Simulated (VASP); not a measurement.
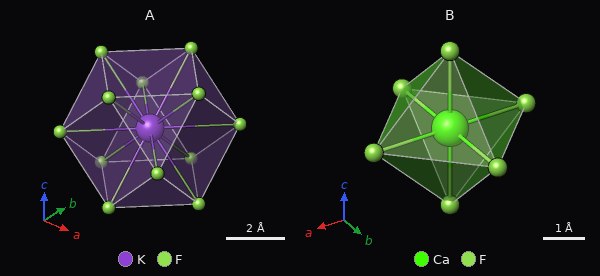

Coordination polyhedra in KCaF₃ (Pm-3m). Continuous shape measures are computed against ideal polyhedra (0 is ideal; above about 3 the distortion is strong). Source: coordinates from a relaxation with VASP Kohn-Sham DFT of a periodic cell, r2SCAN with D4, VASP PAW PBE potentials, recommended (VASP).

### Which coordination does each panel show?

A. KF12: an essentially ideal cuboctahedron (coordination number 12, S = 0.00; next best icosahedron, S = 5.3); mean bond 3.12 Å.
B. CaF6: an essentially ideal octahedron (coordination number 6, S = 0.00; next best trigonal prism, S = 16.7); mean bond 2.21 Å.

The r2SCAN+D4 cell relaxation behind this (5 atoms in its input) needed 3.7 min of wall time on one MPI rank of Intel Xeon 6975P-C (Granite Rapids). Command: `mpirun -np 1 vasp_std > vasp.out`. The host was shared, so the time is rough.
